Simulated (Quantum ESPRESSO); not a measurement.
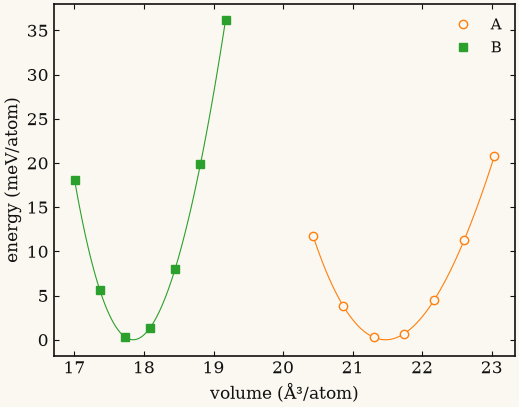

The figure compares two calculations of the energy against volume, each curve from its own zero. The first is for HgS, space group Fm-3m (No. 225).

The cell holds 2 atoms.

Computed with Quantum ESPRESSO 7.5: plane-wave DFT, no spin polarisation; energies at scaled volumes of the given cell, shape and fractions fixed, counted from the fit's minimum, third-order Birch-Murnaghan fit. Level: PBE.

```
       setting                    value
        k mesh                    8×8×8
   occupations              Fermi–Dirac
smearing width                  0.05 eV
    potentials  SSSP 1.3 efficiency PBE
   wave cutoff                 816.3 eV
density cutoff                  5987 eV
```

In the second, Hg is replaced by Zr on all its sites, which gives ZrS in the same structure. The second calculation uses wave cutoff 748.313 eV and k mesh 9×9×9.

> Which of A and B is the second calculation, and what did the change do?

B. The equilibrium volume falls from 21.47 to 17.84 Å³/atom (−17 %) and the bulk modulus rises from 67.4 to 133.6 GPa (+98 %).

For HgS, limits of the calculation: spin-orbit coupling left out, heavy elements.

V0 and the bulk modulus come from third-order Birch–Murnaghan fits.

Wall-clock times with 2 atoms in the input: PBE single point (6 runs), 23 to 25 s each; PBE equation of state (2 runs), 2.7 to 4 min each. They ran on one thread of Arm Neoverse V1. Launch command: `OMP_NUM_THREADS=1 pw.x -in pw.in > pw.out`. This isn't a like-for-like benchmark. The hosts were shared with other jobs, which can slow a run.
